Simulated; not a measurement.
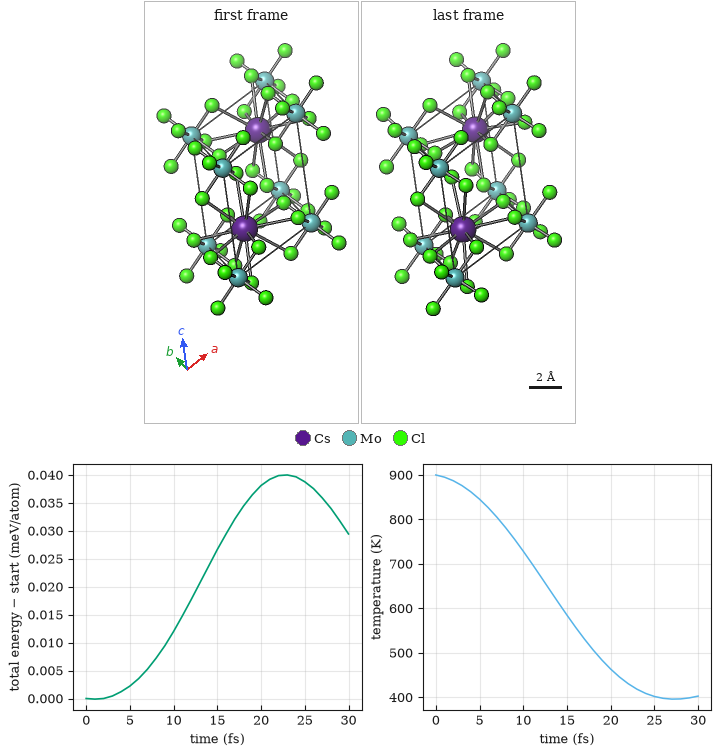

First-principles dynamics of a 9-atom cell of Cs2MoCl6 (set up in Fm-3m), 30 fs long. The picture is a ball-and-stick view of the reduced simulation cell, seen slightly off an axis. Bonds to atoms that aren't drawn are left out. Lengths and directions refer to the drawn axes.

Method: DFT, PAW plane waves, PBE. Settings: plane-wave cutoff 420 eV; k-point mesh 3 × 3 × 3; Gaussian smearing 0.1 eV; constant energy (NVE); velocities drawn for 900 K; time step 1 fs.

The input:
```yaml
crystal:
  lattice:
    - [0.0, 5.134255, 5.134255]
    - [5.134255, 0.0, 5.134255]
    - [5.134255, 5.134255, 0.0]
  atoms:
    - { symbol: Cs, position: [0.25, 0.25, 0.25] }
    - { symbol: Cs, position: [0.75, 0.75, 0.75] }
    - { symbol: Mo, position: [0.0, 0.0, 0.0] }
    - { symbol: Cl, position: [0.2306, 0.7694, 0.2306] }
    - { symbol: Cl, position: [0.2306, 0.7694, 0.7694] }
    - { symbol: Cl, position: [0.7694, 0.2306, 0.7694] }
    - { symbol: Cl, position: [0.7694, 0.2306, 0.2306] }
    - { symbol: Cl, position: [0.2306, 0.2306, 0.7694] }
    - { symbol: Cl, position: [0.7694, 0.7694, 0.2306] }
kpoints:
  mp_grid: { grid: [3, 3, 3] }
magnetization:
  spin_polarized: false
scf:
  occupations: { method: gaussian, width: 0.1 }
hamiltonian:
  pseudopotentials: { kind: paw }
  xc: pbe
basis:
  ecutwfc: 420
md:
  timestep: 1.0
  n_steps: 30
  ensemble: nve
  temperature: 900.0
  initial_velocities: maxwell_boltzmann
  seed: 811385
```

Command:
```bash
dft run input.yaml --threads 2 --pin off --max-ram 2560MiB --backend cpu --events-out ev --progress --plain --runs-dir out
```

### Is this trajectory numerically sound?

The total energy stays between −0.00011 and 0.04 meV per atom of its start. A straight-line fit has a slope that amounts to +0.046 meV per atom over 30 fs (under 0.1 % of the mean kinetic energy), and the ripple about it is under 0.1 % of the kinetic energy's fluctuation. With a drift under 2 % and a ripple under 7 %, the integration is accurate. Over the second half the temperature averages 451 K (spread ±61 K). The potential energy still changes at the end, so equilibrium isn't shown. The potential energy in the second half lies on average 51.6 meV per atom above the first frame.

The run took about 10 core-minutes on a shared host.
